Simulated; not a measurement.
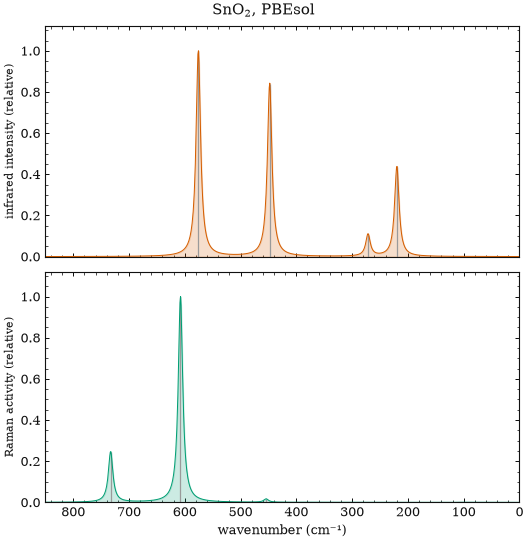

The figure shows the infrared and Raman spectrum of the zone-centre phonons for SnO₂, space group P4_2/mnm (No. 136). Lines are broadened by Lorentzians of 9.7 cm⁻¹ full width; each panel is scaled to its strongest line. These are zero-field (TO) frequencies; inactive modes don't show.

The given structure:
```
Sn O
1.0
     4.76913    0.00000    0.00000
     0.00000    4.76913    0.00000
     0.00000    0.00000    3.21203
Sn O
2 4
Direct
  0.00000 0.00000 0.00000
  0.50000 0.50000 0.50000
  0.30627 0.30627 0.00000
  0.19373 0.80627 0.50000
  0.69373 0.69373 0.00000
  0.80627 0.19373 0.50000
```

Calculation: static Raman activity and infrared intensity of zone-centre phonons of an insulator with atoms at rest in the given cell, summed over the level, zero field, imaginary frequencies are negative; plane waves with PAW datasets. Level: PBEsol, no spin polarisation.

| setting | value |
| --- | --- |
| wave cutoff | 420 eV |
| k mesh | 6×6×8 |
| occupations | fixed |
| pressure | 0 GPa |

Which are the strongest infrared lines?

Answer. The strongest infrared line is at 575.7 cm⁻¹, followed by 447.8 (84 % of it), 219.8 (44 % of it) and 271.5 (11 % of it).

Which are the strongest Raman lines?

Answer. The strongest Raman line is at 607.7 cm⁻¹, followed by 732.9 (25 % of it).

Limits of the calculation: response not fully shown to be converged on the k mesh.

The computed values:

```tsv
frequency (cm⁻¹)	degeneracy	infrared ((D/Å)²/amu)	Raman (Å⁴/amu)
104.0	1	0	0.05
143.3	1	0	0
219.8	2	19.7	0
271.5	2	4.82	0
341.9	1	0	0
447.8	1	37.9	0
454.0	2	0	1.25
545.1	1	0	0
575.7	2	45.1	0
607.7	1	0	76.6
732.9	1	0	18.9
```

Cost: the PBEsol phonon run behind this took 12 min of wall time on 2 threads of Arm Neoverse V1, with a peak memory of 1.8 GiB. The command was `dft run input.yaml --threads 2 --pin off --max-ram 7168MiB --backend cpu --events-out ev --progress --plain --runs-dir out`. The host was shared with other jobs. The program was a development build.
